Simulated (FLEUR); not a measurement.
**Energy of CuPd along an even scaling of the cell**

System: CuPd (Cmmm, 2 atoms in the cell).
Method: Kohn-Sham DFT of a periodic cell, LDA, all-electron, no spin polarisation (FLEUR MaX-R8.1 (later development tree)).

The 5 runs differ only in the geometry, by an even scaling of the cell at fixed fractional positions. The structure derives from a Materials Project entry.

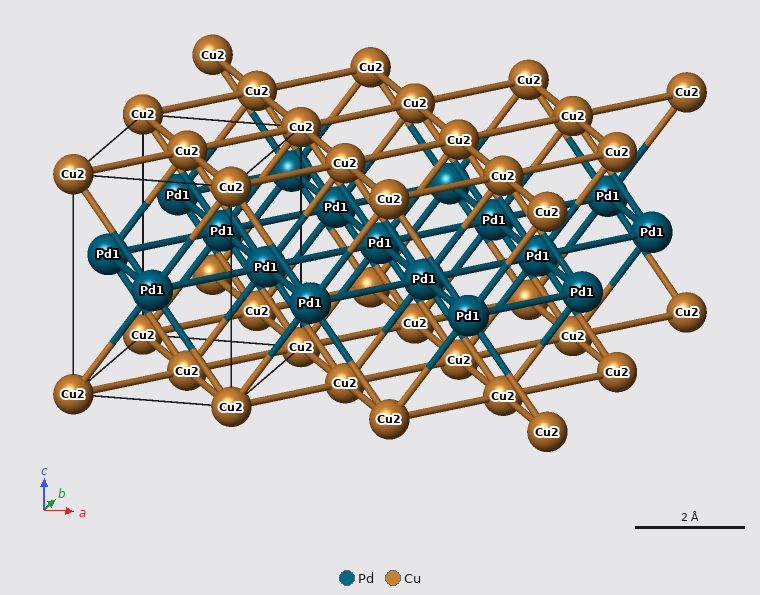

Figure 1. The structure of run 3 (ball-and-stick view of the cell 2 times as large as that of the calculation, set on its symmetry axes, repeated 3 × 2 × 1, seen slightly off an axis; atoms are numbered from 1 in the order of the input). An atom can appear more than once, as a periodic image.

## Input of run 3
```
<?xml version="1.0" encoding="UTF-8" standalone="no"?>
<fleurInput fleurInputVersion="0.39">
   <comment>
      CuPd                                                                                                
   </comment>
   <calculationSetup>
      <cutoffs Kmax="4.85" Gmax="15.0" GmaxXC="15.0" numbands="0"/>
      <scfLoop itmax="60" minDistance="0.00001" maxIterBroyd="15" imix="Anderson" alpha="0.05" precondParam="0.0" spinf="2.0" sdNocoIR="T"/>
      <coreElectrons ctail="T" frcor="F" kcrel="0" coretail_lmax="0"/>
      <xcFunctional name="vwn" relativisticCorrections="F"/>
      <magnetism jspins="1"/>
      <soc l_soc="F" theta="0.0" phi="0.0" spav="F"/>
      <expertModes spex="0" secvar="F"/>
      <geometryOptimization l_f="F" forcealpha="1.0" forcemix="BFGS" epsdisp="0.00001" epsforce="0.00001"/>
      <ldaU l_linMix="F" mixParam="0.05" spinf="1.0"/>
   </calculationSetup>
   <cell>
      <bzIntegration valenceElectrons="37.0" mode="hist" fermiSmearingEnergy="0.00183747">
         <kPointListSelection listName="default-1"/>
         <!-- k-points included here -->
         <xi:include xmlns:xi="http://www.w3.org/2001/XInclude" href="kpts.xml"> </xi:include>
      </bzIntegration>
      <!-- symmetry operations included here -->
      <xi:include xmlns:xi="http://www.w3.org/2001/XInclude" href="sym.xml"> </xi:include>
      <bulkLattice scale="1.0000000000">
         <bravaisMatrix>
            <row-1>    2.8673324714609443    -4.1516716039624617     0.0000000000000000</row-1>
            <row-2>    2.8673324714609443     4.1516716039624617     0.0000000000000000</row-2>
            <row-3>    0.0000000000000000     0.0000000000000000     7.9141711200986737</row-3>
         </bravaisMatrix>
      </bulkLattice>
   </cell>
   <atomSpecies>
      <species name="Palladium (Pd)" element="Pd" atomicNumber="46">
         <mtSphere radius="2.27" gridPoints="773" logIncrement="0.017"/>
         <atomicCutoffs lmax="9" lnonsphr="9"/>
         <electronConfig flipSpins="F">
            <coreConfig>(1s1/2) (2s1/2) (2p1/2) (2p3/2) (3s1/2) (3p1/2) (3p3/2) (3d3/2) (3d5/2)</coreConfig>
            <valenceConfig>(4s1/2) (4p1/2) (4p3/2) (5s1/2) (4d3/2) (4d5/2)</valenceConfig>
            <stateOccupation state="(5s1/2)" spinUp="0.500000" spinDown="0.500000"/>
            <stateOccupation state="(4d3/2)" spinUp="1.800000" spinDown="1.800000"/>
            <stateOccupation state="(4d5/2)" spinUp="2.700000" spinDown="2.700000"/>
         </electronConfig>
         <energyParameters s="5" p="5" d="4" f="4"/>
         <lo type="SCLO" l="0" n="4" eDeriv="0"/>
         <lo type="SCLO" l="1" n="4" eDeriv="0"/>
         <lo type="SCLO" l="1" n="4" eDeriv="1"/>
         <lo type="SCLO" l="2" n="4" eDeriv="2"/>
         <lo type="SCLO" l="3" n="4" eDeriv="2"/>
      </species>
      <species name="Copper (Cu)" element="Cu" atomicNumber="29">
         <mtSphere radius="2.02" gridPoints="687" logIncrement="0.018"/>
         <atomicCutoffs lmax="8" lnonsphr="8"/>
         <electronConfig flipSpins="F">
            <coreConfig>(1s1/2) (2s1/2) (2p1/2) (2p3/2)</coreConfig>
            <valenceConfig>(3s1/2) (3p1/2) (3p3/2) (4s1/2) (3d3/2) (3d5/2)</valenceConfig>
            <stateOccupation state="(4s1/2)" spinUp="0.500000" spinDown="0.500000"/>
         </electronConfig>
         <energyParameters s="4" p="4" d="3" f="4"/>
         <lo type="SCLO" l="0" n="3" eDeriv="0"/>
         <lo type="SCLO" l="1" n="3" eDeriv="0"/>
         <lo type="SCLO" l="1" n="3" eDeriv="1"/>
         <lo type="SCLO" l="2" n="3" eDeriv="2"/>
         <lo type="SCLO" l="3" n="4" eDeriv="2"/>
      </species>
   </atomSpecies>
   <atomGroups>
      <atomGroup species="Palladium (Pd)">
         <relPos label="                   1">1.000/2.000 1.000/2.000 1.000/2.000</relPos>
         <force calculate="T" relaxXYZ="TTT"/>
      </atomGroup>
      <atomGroup species="Copper (Cu)">
         <relPos label="                   2">.0000000000 .0000000000 .0000000000</relPos>
         <force calculate="T" relaxXYZ="TTT"/>
      </atomGroup>
   </atomGroups>
   <output dos="F" band="F" slice="F">
      <checks vchk="F" cdinf="F"/>
      <bandDOS minEnergy="-.5*Htr" maxEnergy="0.5*Htr" sigma="0.015" storeEVData="T"/>
      <vacuumDOS vacdos="F" integ="F" star="F" nstars="0" locx1="0.0" locy1="0.0" locx2="0.0" locy2="0.0" nstm="0" tworkf="0.0"/>
      <unfoldingBand unfoldBand="F" supercellX="1" supercellY="1" supercellZ="1"/>
      <plotting iplot="0" polar="F">
         <plot TwoD="T" vec1="  1.0  0.0  0.0" vec2="  0.0  1.0  0.0" vec3="  0.0  0.0  1.0" zero="  0.0  0.0  0.0" file="plot"/>
      </plotting>
      <chargeDensitySlicing numkpt="0" minEigenval="0.0" maxEigenval="0.0" nnne="0" pallst="F"/>
      <specialOutput eonly="F"/>
      <moessbauerParams electricFieldGradient="T" isomerShift="T" coreHyperfine="T" valenceHyperfine="T"/>
      <magneticCircularDichroism mcd="F" energyLo="-10.0" energyUp="0.0"/>
   </output>
  <!-- We include the file relax.xml here to enable relaxations (see documentation) -->
  <xi:include xmlns:xi="http://www.w3.org/2001/XInclude" href="relax.xml"> <xi:fallback/> </xi:include>
</fleurInput>
```

Command:
```bash
inpgen -f crystal.txt -profile fastHighL; fleur_MPI
```

Run 2 has the same physical settings and fractional positions; its lattice vectors (Å) are:
```
   1.496820   -2.167278    0.000000
   1.496820    2.167278    0.000000
   0.000000    0.000000    4.131397
```

## Results, with one run withheld

| run | volume per atom (Å³) | free energy per atom, from the lowest run given (meV) |
| --- | --- | --- |
| 1 | 13.123 | 0.00 |
| 2 | 13.402 | ? |
| 3 | 13.961 | 50.49 |
| 4 | 14.519 | 107.05 |
| 5 | 14.798 | 140.47 |

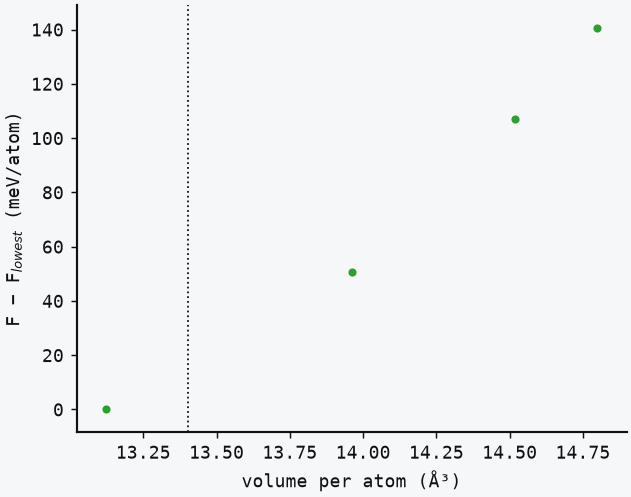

Figure 2. Free energy per atom of the runs given; the dotted line marks run 2.

Fit the runs given and predict run 2.

A quadratic polynomial in V^(−2/3) (the Birch–Murnaghan form), fitted to the 4 runs given, misses them by at most 0.13 meV per atom. With x = V^(−2/3) − 0.17154 Å⁻², it reads F = 60.787 − 11413 x + 4.8756e+05 x² (meV per atom). At run 2 it gives 11.59 meV per atom, and the run itself gives 11.35. The fit has no minimum inside this range.

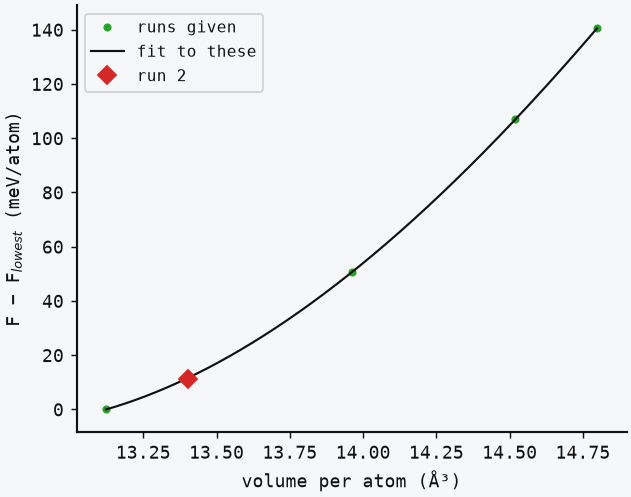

Figure 3. The fit and the withheld run.

## Output (run 2)
```
Welcome to FLEUR        (www.flapw.de)
      MaX-Release 8.1          (www.max-centre.eu)

 ========== k-point set info ==========
 Selected k-point list: default-1
 k-point list type: mesh
 11 x 11 x 7
 Number of k points: 144

 ------------Calculation Setup---------------------------
 Number of MPI-tasks      :            1
 Number of PE/node        :            1
 Number of OMP-threads    :            1
 Most efficient MPI parallelization for:
           1           2           3           4           6           8           9          12          16          18          24          36          48          72         144
 Additional eigenvalue parallelization possible
 Number of basis functions:          430
 Approximate size of matrices (H+S) per k-point:         0.003 GB
 --------------------------------------------------------

 Iteration:     1   Distance:      37.21310723 me/bohr^3

 Iteration:     2   Distance:      19.28693562 me/bohr^3

 Iteration:     3   Distance:      10.40557394 me/bohr^3

 Iteration:     4   Distance:       6.91697138 me/bohr^3

 Iteration:     5   Distance:       4.66652959 me/bohr^3

 Iteration:     6   Distance:       5.64282504 me/bohr^3

 Iteration:     7   Distance:       1.71898856 me/bohr^3

 Iteration:     8   Distance:       1.07272684 me/bohr^3

 Iteration:     9   Distance:       0.29151774 me/bohr^3

 Iteration:    10   Distance:       0.33326305 me/bohr^3

 Iteration:    11   Distance:       0.04468945 me/bohr^3

 Iteration:    12   Distance:       0.02402032 me/bohr^3

 Iteration:    13   Distance:       0.00204917 me/bohr^3

 Iteration:    14   Distance:       0.00175468 me/bohr^3

 Iteration:    15   Distance:       0.00037053 me/bohr^3

 Iteration:    16   Distance:       0.00027810 me/bohr^3

 Iteration:    17   Distance:       0.00018293 me/bohr^3

 Iteration:    18   Distance:       0.00003028 me/bohr^3

 Iteration:    19   Distance:       0.00001503 me/bohr^3

 Iteration:    20   Distance:       0.00000218 me/bohr^3

 ********************************************************************
 Run finished successfully
 Stop message:
   all done
 ********************************************************************
```

Run times: 5 timed runs behind this (LDA equation of state; inputs of 2 atoms) took 3.4 to 3.8 min of wall time each (median 3.4 min), on one thread of Intel Xeon Platinum 8488C (Sapphire Rapids). The hosts were shared with other jobs, which can slow a run.
